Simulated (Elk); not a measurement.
System: CsCl-type NbRu, space group Pm-3m (No. 221), 2 atoms in the cell, volume scaled by a factor 0.9.

```cif
data_structure
_symmetry_space_group_name_H-M 'P 1'
_symmetry_Int_Tables_number 1
_cell_length_a 3.0741
_cell_length_b 3.0741
_cell_length_c 3.0741
_cell_angle_alpha 90.000
_cell_angle_beta 90.000
_cell_angle_gamma 90.000
_cell_volume 29.05
loop_
_atom_site_label
_atom_site_type_symbol
_atom_site_fract_x
_atom_site_fract_y
_atom_site_fract_z
_atom_site_occupancy
Ru1 Ru 0.50000 0.50000 0.50000 1
Nb1 Nb 0.00000 0.00000 0.00000 1
```

Elk 11.2.3 (patched build); PBEsol, all-electron APW+lo, no spin polarisation, no spin-orbit coupling, 8×8×8 k mesh, Fermi-Dirac smearing of 0.05 eV.

What does the calculation give for the electronic structure? The path is Γ–X–M–Γ–R–X.

A metal: 4 bands cross the Fermi level along this path. Bands cross the Fermi level on every line of the path. At R the nearest levels lie 0.18 eV below and 3.83 eV above the Fermi level.

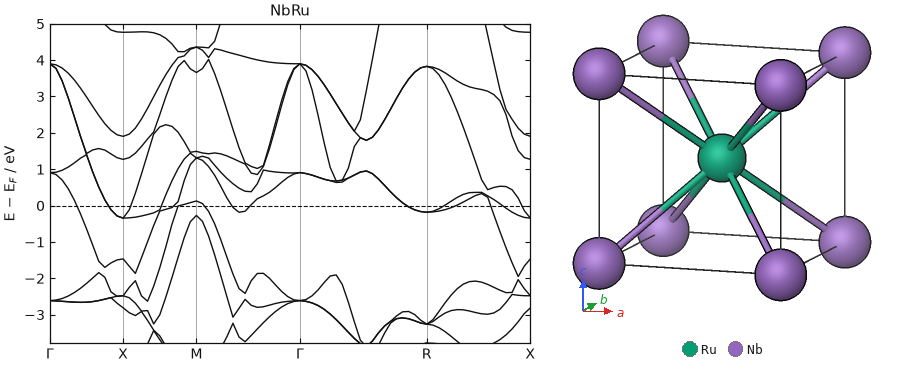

Band structure, beside the structure. Energies are counted from the Fermi level.

Run time: the PBEsol band structure behind this (2 atoms in its input) took 17 s on 2 threads of Arm Neoverse V1. Launch command: `OMP_NUM_THREADS=2 elk`. The host was shared with other jobs, which can slow a run.
